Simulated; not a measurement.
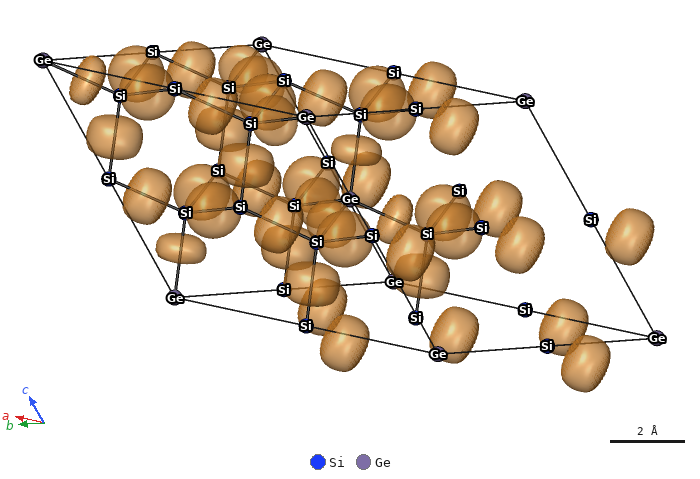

The picture shows: Si$_{7}$Ge. Isosurface of the electron localisation function at 0.75 (orange), seen at an oblique angle. Only the valence region is drawn (cores and ρ < 0.01 e/Å³ removed). Sticks mark near contacts.

Space group P-43m; a cell that goes back to a database of computed crystals (as listed there, or changed since), not necessarily the ambient phase.

Method: DFT r2SCAN, scalar-relativistic, plane waves, PAW.

Core electrons are frozen (PAW), and the valence fields are smoothed inside the atomic spheres.

Q: Describe the localisation domains.

A: At this value the surface marks out eight regions between bonded Ge–Si atoms (shared pairs) and 24 regions between bonded Si–Si atoms (shared pairs), counted in one cell of 16 atoms. Regions shared between cells count once. Profiles from the grid: Si–Si (2.36 Å): the ELF peaks at about 0.95 between the atoms; a covalent bond. Si–Ge (2.39 Å): the ELF peaks at about 0.95 between the atoms: a covalent bond.

Q: Does the calculation make it a metal, or give it a gap?

A: It is gapped, with a Kohn–Sham gap of 0.59 eV at the computed k-points, an upper bound to the gap of this method.

The r2SCAN single point behind this (16 atoms in its input) took 18 s on 2 threads of Arm Neoverse V2, with a peak memory of 1.4 GiB. Launch command: `dft run input.yaml --threads 2 --pin off --max-ram 5120MiB --backend cpu --events-out ev --progress --plain --runs-dir out`. The host was shared with other jobs. The program was a development build.
